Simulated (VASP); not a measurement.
# Dy: what the fields show

```cif
data_structure
_symmetry_space_group_name_H-M 'P 1'
_symmetry_Int_Tables_number 1
_cell_length_a 3.3822
_cell_length_b 3.4478
_cell_length_c 3.5161
_cell_angle_alpha 109.859
_cell_angle_beta 110.113
_cell_angle_gamma 107.203
_cell_volume 32.02
loop_
_atom_site_label
_atom_site_type_symbol
_atom_site_fract_x
_atom_site_fract_y
_atom_site_fract_z
_atom_site_occupancy
Dy1 Dy 0.00000 0.00000 0.50000 1
```

Space group P-1; a structure from a database of computed crystals, not necessarily the ambient phase; changed on purpose from its base cell (cell strained at random at fixed volume); spin-polarised.

Computed with VASP, Kohn-Sham DFT of a periodic cell, PBE, VASP PAW PBE potentials, recommended.

In a PAW calculation such maps are meaningful between the atoms, not at the nuclei.

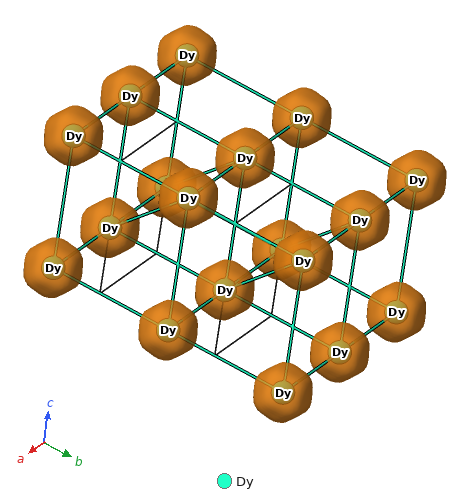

Figure 1. Isosurfaces of the magnetisation density (up minus down) at +0.5 (orange) and −0.5 e/Å³ (purple), seen at an oblique angle. Sticks mark near contacts.

Q: Where is the spin, and how is it ordered?

A: The largest spin moments sit on Dy: +4.4 μB in one cell of 1 atoms: parallel main moments, as the calculation's own cell holds one site of this kind. The cell of the calculation (1 atoms) carries 4.5 μB of net spin moment. Only one sign reaches the isovalue.

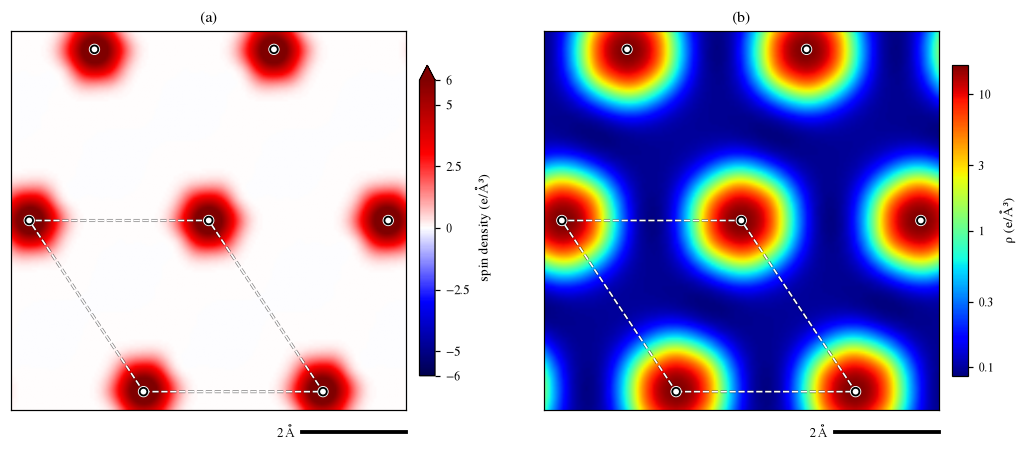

Figure 2. (a) magnetisation density (up minus down); (b) valence charge density (pseudo) on the (101̄) plane of the conventional cell. Circles mark the nuclei in the plane (Dy).

Q: What do the fields say about this system?

A: The plane passes through Dy nuclei.
Dy–Dy (3.45 Å): ρ is about 0.09 e/Å³ halfway.
Dy–Dy (3.52 Å): ρ at the midpoint is about 0.09 e/Å³.
Between the atoms the lowest density in this plane is 0.09 e/Å³.

Cost: the PBE single point behind this needed 26 min on one MPI rank of Intel Xeon Platinum 8259CL (Skylake/Cascade Lake). Launch command: `mpirun -np 1 vasp_std > vasp.out`. The host was shared with other jobs.
